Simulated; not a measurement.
# ZrRu: a failed or faulty run and its cure

System: ZrRu (2 atoms in the cell).
Method of run 1: DFT, PBEsol, plane waves, PAW.

The structure derives from an entry of the Crystallography Open Database. Text and figures count atoms from 1; the logs count them from 0 in places.

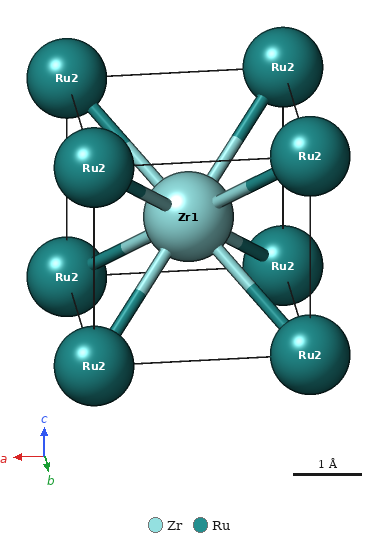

The structure (ball-and-stick view of the cell of the calculation, seen at an oblique angle; atoms are numbered from 1 in the order of the input). Near neighbours in the crystal (not all of them lie inside the picture): Zr has 8 Ru at 2.80 Å; Ru has 8 Zr at 2.80 Å.

**The input, run 1**
```yaml
crystal:
  lattice:
    - [3.2317207173, 0.0, 0.0]
    - [0.0, 3.2317207173, 0.0]
    - [0.0, 0.0, 3.2317207173]
  atoms:
    - { symbol: Zr, position: [0.5, 0.5, 0.5] }
    - { symbol: Ru, position: [0.0, 0.0, 0.0] }
kpoints:
  mp_grid: { grid: [12, 12, 12] }
scf:
  occupations: { method: fermi_dirac, width: 0.08 }
  max_iter: 75
hamiltonian:
  xc: pbesol
  pseudopotentials: { kind: paw }
output:
  forces: true
  stress: true
  eigenvalues: true
  eigenstates:
    nscf_kmesh: { grid: [16, 16, 16] }
    de_dk: true
    e_range: [-14, 14]
  optics:
    e_range: [0, 25]
    de: 0.2
    sigma: 0.2
    bands: { spectra_wanted_up_to: 25 }
    nscf_kmesh: { grid: [16, 16, 16] }
    drude_damping: 0.1
checkpoint:
  write: ck
  write_wavefunctions: false
magnetization:
  spin_polarized: "yes please"
```

Launched with:
```bash
dft run input.yaml --threads 1 --pin off --max-ram 3072MiB --backend cpu --events-out ev --progress --plain --runs-dir out
```

Hardware: 1 thread of Arm Neoverse N1, 24 GiB of memory available, shared host.

**Output (run 1)**
```
Error: YAML parse error: error: line 36 column 19: invalid boolean (strict mode expects true/false)
  --> <input>:36:19
   |
34 |   write_wavefunctions: false
35 | magnetization:
36 |   spin_polarized: "yes please"
   |                   ^ invalid boolean (strict mode expects true/false)
```

What should be changed in this input?

A setting was made wrong on purpose: a value of the wrong type (`magnetization.spin_polarized`). The program refused the input: “YAML parse error: error: line 36 column 19: invalid boolean (strict mode expects true/false) --> <input>:36:19 | 34 | write_wavefunctions: false 35 | magnetization: 36 | spin_polarized: "yes please" | ^ invalid boolean (strict mode expects true/false)”

A run of the same system that converges differs from this input as follows (lines with − go, lines with + come):
```diff
-  max_iter: 75
-magnetization:
-  spin_polarized: "yes please"
```

**Output, shortened to warnings, some set-up lines, iterations and results (run 2)**
```
Basis set: ecut = 420 eV, 691 PW (Γ), exchange–correlation on 48×48×48 points (8 copies of the dense FFT grid, shifted against one another)
Symmetry: 48 space group operations
k-points: 84 of 1728
Initial density: superposition of atomic densities (neutral atoms: chi_scale 0, normalization atom), corrected by the library's trained network
[...]
SCF iter   1: F=—  HF=-9946.422047 eV  |F-HF|=—  |Δ(HF+E_count)|=         —  Δρ=6.27e-3  dr2=1.62e-2  ethr=1.77e-3  ⟨swp⟩=4.8  Hψ=6130  notcnv=0
SCF iter   2: F=—  HF=-9946.421062 eV  |F-HF|=—  |Δ(HF+E_count)|=   9.85e-4  Δρ=3.45e-3  dr2=5.40e-3  ethr=5.79e-5  ⟨swp⟩=1.6  Hψ=2234  notcnv=0
SCF iter   3: F=—  HF=-9946.420439 eV  |F-HF|=—  |Δ(HF+E_count)|=   6.23e-4  Δρ=4.16e-4  dr2=6.16e-5  ethr=1.93e-5  ⟨swp⟩=2.0  Hψ=1647  notcnv=0
SCF iter   4: F=—  HF=-9946.420434 eV  |F-HF|=—  |Δ(HF+E_count)|=   5.39e-6  Δρ=8.42e-5  dr2=1.14e-6  ethr=2.20e-7  ⟨swp⟩=2.0  Hψ=2636  notcnv=0
SCF iter   5: F=—  HF=-9946.420434 eV  |F-HF|=—  |Δ(HF+E_count)|=   3.91e-8  Δρ=1.20e-5  dr2=5.14e-8  ethr=4.08e-9  ⟨swp⟩=2.4  Hψ=2614  notcnv=0
SCF iter   6: F=—  HF=-9946.420434 eV  |F-HF|=—  |Δ(HF+E_count)|=   6.08e-9  Δρ=1.80e-6  dr2=8.60e-10  ethr=1.84e-10  ⟨swp⟩=2.8  Hψ=2572  notcnv=0
SCF iter   7: F=—  HF=-9946.420434 eV  |F-HF|=—  |Δ(HF+E_count)|=  1.09e-11  Δρ=2.59e-7  dr2=1.55e-11  ethr=3.07e-12  ⟨swp⟩=1.8  Hψ=1878  notcnv=0
SCF iter   8: F=-9946.420434 eV  HF=-9946.420434 eV  |F-HF|=0.00e0  |Δ(HF+E_count)|=  1.82e-12  Δρ=2.85e-8  dr2=2.56e-13  ethr=1.00e-12  ⟨swp⟩=4.5  Hψ=5525  notcnv=0
SCF 1 converged in 8 iterations: F = -9946.420434 eV  dr2 = 2.56e-13
NSCF: frozen V_eff on 165 k-points
Optics k sum: 0 of 165 k-points
Optics k sum: 9 of 165 k-points
Optics k sum: 17 of 165 k-points
Optics k sum: 25 of 165 k-points
Optics k sum: 33 of 165 k-points
Optics k sum: 42 of 165 k-points
Optics k sum: 50 of 165 k-points
Optics k sum: 58 of 165 k-points
Optics k sum: 66 of 165 k-points
Optics k sum: 75 of 165 k-points
Optics k sum: 83 of 165 k-points
Optics k sum: 91 of 165 k-points
Optics k sum: 99 of 165 k-points
Optics k sum: 108 of 165 k-points
Optics k sum: 116 of 165 k-points
Optics k sum: 124 of 165 k-points
Optics k sum: 132 of 165 k-points
Optics k sum: 141 of 165 k-points
Optics k sum: 149 of 165 k-points
Optics k sum: 157 of 165 k-points
Optics k sum: 165 of 165 k-points
Optics k sum: 0 of 165 k-points
Optics k sum: 9 of 165 k-points
Optics k sum: 17 of 165 k-points
Optics k sum: 25 of 165 k-points
Optics k sum: 33 of 165 k-points
Optics k sum: 42 of 165 k-points
Optics k sum: 50 of 165 k-points
Optics k sum: 58 of 165 k-points
Optics k sum: 66 of 165 k-points
Optics k sum: 75 of 165 k-points
Optics k sum: 83 of 165 k-points
Optics k sum: 91 of 165 k-points
Optics k sum: 99 of 165 k-points
Optics k sum: 108 of 165 k-points
Optics k sum: 116 of 165 k-points
Optics k sum: 124 of 165 k-points
Optics k sum: 132 of 165 k-points
Optics k sum: 141 of 165 k-points
Optics k sum: 149 of 165 k-points
Optics k sum: 157 of 165 k-points
Optics k sum: 165 of 165 k-points
NSCF: frozen V_eff on 165 k-points
[...]
```

**The two runs side by side**

| quantity | run 1 | run 2 |
| --- | --- | --- |
| outcome | refused | converged |
| free energy per atom (eV) | – | −4973.2102 |
| pressure (GPa) | – | 0.01 |
| volume per atom (Å³) | – | 16.88 |
| largest force (eV/Å) | – | 0.000 |
| irreducible k-points | – | 84 |
| plane waves at Γ | – | 691 |

Notes on run 2: The program warns: the optical spectrum is taken on partly filled bands.
